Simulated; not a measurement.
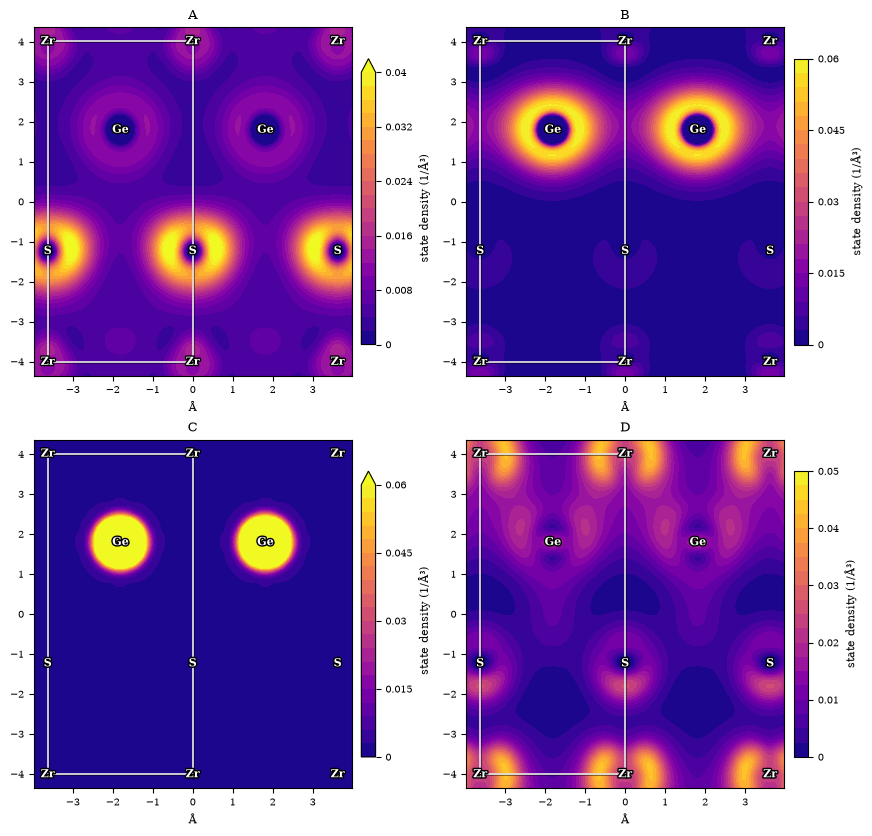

ZrGeS: densities of the states in four energy windows, on the (010) plane of the conventional cell.

Space group P4/nmm; the calculation finds a residual pressure of about 3 GPa at this fixed cell.

The calculation used DFT PBE, scalar-relativistic, plane waves, PAW.

In a PAW calculation such maps are meaningful between the atoms, not at the nuclei.

### Match the panels to the energy ranges (zero at the Fermi level): −24.9 to −24.4 eV, −12.5 to −8.3 eV, −8.3 to −4.2 eV and −1.2 to 0.0 eV.

Panel A: −8.3 to −4.2 eV, the middle third of the occupied valence band, mainly S 3p (55 %), Zr 4d (20 %) and Ge 4p (15 %).
Panel B: −12.5 to −8.3 eV, the lower third of the occupied valence band, mainly Ge 4s (55 %), Ge 4p (25 %) and Zr 4d (10 %).
Panel C: −24.9 to −24.4 eV, a separate group of bands (semicore or deep states), mainly Ge 3d (over 95 %).
Panel D: −1.2 to 0.0 eV, the filled states just under the Fermi level, mainly Zr 4d (50 %), Ge 4p (25 %) and S 3p (15 %).
The characters are Löwdin shares on a minimal set of atomic orbitals.

The run took 14 s on 2 threads of Arm Neoverse N1, with other jobs on the host, peak memory 0.46 GiB.
